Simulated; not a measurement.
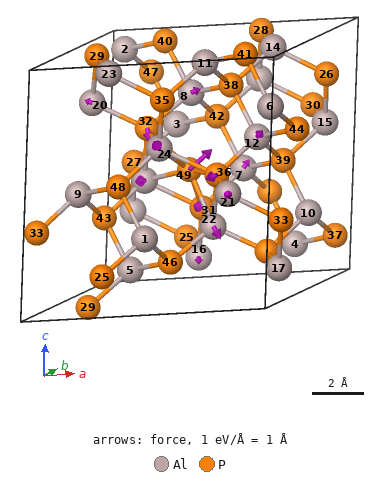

Starting geometry of a defect cell of composition Al24P25 (cell charge +2) with the computed forces as purple arrows. A ball-and-stick model of the cell of the calculation (origin shifted), seen slightly off an axis.

Case: P interstitial, charge +2, atoms relaxed at the host's cell.

Method: DFT PBE, scalar-relativistic, plane waves, PAW. (plane-wave cutoff 420 eV; k-point mesh 2 × 2 × 2; occupations gaussian; smearing width 0.01 eV; mesh shifted by (0.5, 0.5, 0.5); collinear spin; atoms relaxed in a fixed cell; force threshold 0.025 eV/Å; at most 45 steps)

> What follows when this structure is relaxed?

It isn't relaxed: the largest force vector, on a P atom, is 1.30 eV/Å. The final displacements follow the starting forces only in part (cosine between the two patterns 0.80). After 4 geometry steps the energy has fallen by 0.408 eV per cell of the calculation. The largest force component goes from 1.3 to 0.009 eV/Å. A P atom moves most: 0.46 Å along [1 1 1]. By element the largest moves are P 0.46 Å, Al 0.04 Å. The cell doesn't change. Near-neighbour distances that change, for instance: Al–P 3.245 → 2.940 Å, Al–P 2.527 → 2.776 Å, Al–P 2.414 → 2.506 Å, Al–P 2.381 → 2.448 Å. Bond angles that change, for instance: Al–P–P 156.4° → 134.8°, Al–P–P 159.4° → 173.9°, Al–P–Al 106.3° → 95.5°. The run took 3.2 min on 4 threads of Arm Neoverse V2, on a shared host, peak memory 2.9 GiB.

Limits of the set-up: the cell is charged, on a uniform background, and energies carry no finite-size correction.
